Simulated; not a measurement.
Consider this structure.

```
CELL_PARAMETERS angstrom
6.04522 0.00000 0.00000
0.00000 6.04522 0.00000
0.00000 0.00000 4.94156
ATOMIC_POSITIONS crystal
Ta 0.33716 0.16284 0.50000
Ta 0.83716 0.33716 0.50000
Ta 0.16284 0.33716 0.00000
Ta 0.66284 0.16284 0.00000
Si 0.00000 0.00000 0.25000
Si 0.00000 0.00000 0.75000
Ta 0.83716 0.66284 0.00000
Ta 0.33716 0.83716 0.00000
Ta 0.66284 0.83716 0.50000
Ta 0.16284 0.66284 0.50000
Si 0.50000 0.50000 0.75000
Si 0.50000 0.50000 0.25000
```

**Work out the structure from the coordinates.**

Its composition is Ta2Si. It belongs to space group I4/mcm (No. 140) and has a body-centred tetragonal lattice. The cell has 12 atoms, namely 8 Ta, 4 Si. Around each Ta lie four Si and three Ta (2.58 Å to Si, 2.78 to 2.89 Å to Ta). The neighbours of Si are eight Ta and two Si (2.58 Å to Ta, 2.47 Å to Si). Some metal-metal contacts may not be counted. The bonds build a three-dimensional framework.

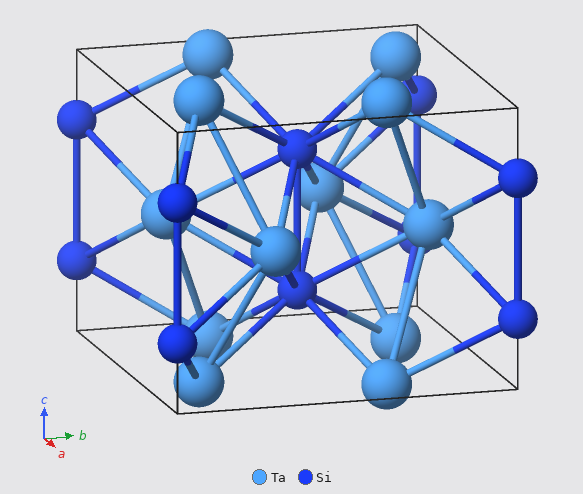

This ball-and-stick model is shown slightly off an axis. The edges of the conventional unit cell are marked.

It goes back to a structure listed in the Materials Project. It was relaxed at fixed volume with DFT r2SCAN, scalar-relativistic, plane waves, PAW.

At this level of theory the cell isn't at rest (compressed, at 16 GPa), so its distances can differ from those at equilibrium, the more so the softer the solid.

Timing: a run of the r2SCAN fixed-volume relaxation behind this (6 atoms in its input) took 2.2 min of wall time on one thread of Intel Xeon Platinum 8259CL (Skylake/Cascade Lake), with a peak memory of 0.94 GiB. Launch command: `dft run input.yaml --threads 1 --pin off --max-ram 2560MiB --backend cpu --events-out ev --progress --plain --runs-dir out`. The host was shared with other jobs. The program was a development build.
